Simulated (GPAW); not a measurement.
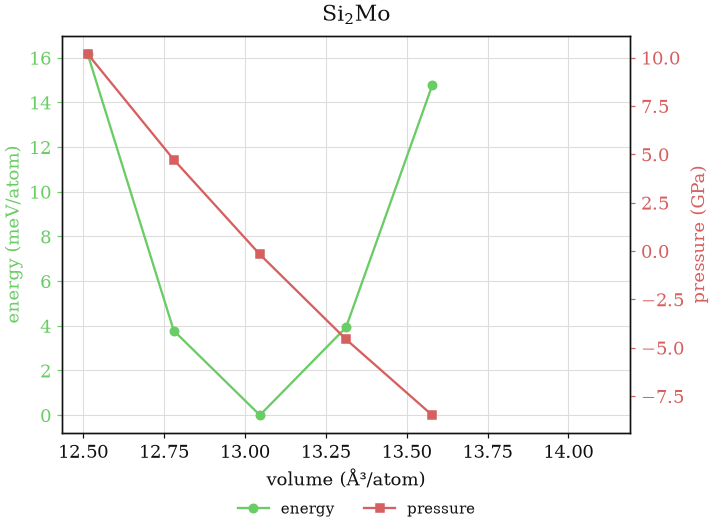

The picture above shows the energy and pressure against volume for Si₂Mo, space group P6_222 (No. 180).

Cell as given: a = 4.585 Å, b = 4.585 Å, c = 6.580 Å, α = 90.00°, β = 90.00°, γ = 120.00°; 9 atoms.

Calculation (GPAW 26.7.0): PAW DFT in plane waves, on a grid or in atomic orbitals, no spin polarisation; energies at scaled volumes of the given cell, shape and fractions fixed, counted from the fit's minimum, third-order Birch-Murnaghan fit. Level: LDA.

- k mesh: 5×5×3
- occupations: Fermi–Dirac
- smearing width: 0.05 eV
- potentials: GPAW PAW data sets (gpaw data 1.2.1)
- wave cutoff: 600 eV
- program settings: basis pw

The points at volume 13.85 Å³/atom and 14.11 Å³/atom are left out of the plot. What values does the calculation give there?

| volume (Å³/atom) | energy (meV/atom) | pressure (GPa) |
| --- | --- | --- |
| 13.85 | 31.77 | −12.00 |
| 14.11 | 54.29 | −15.14 |

Note: the atomic fractions, and in a volume scan the shape, are frozen while scaling, which makes layered, chain and framework solids too stiff.

The LDA equation of state behind this (9 atoms in its input) needed 10 min on one thread of Arm Neoverse V2. The host was shared, so the time is rough.
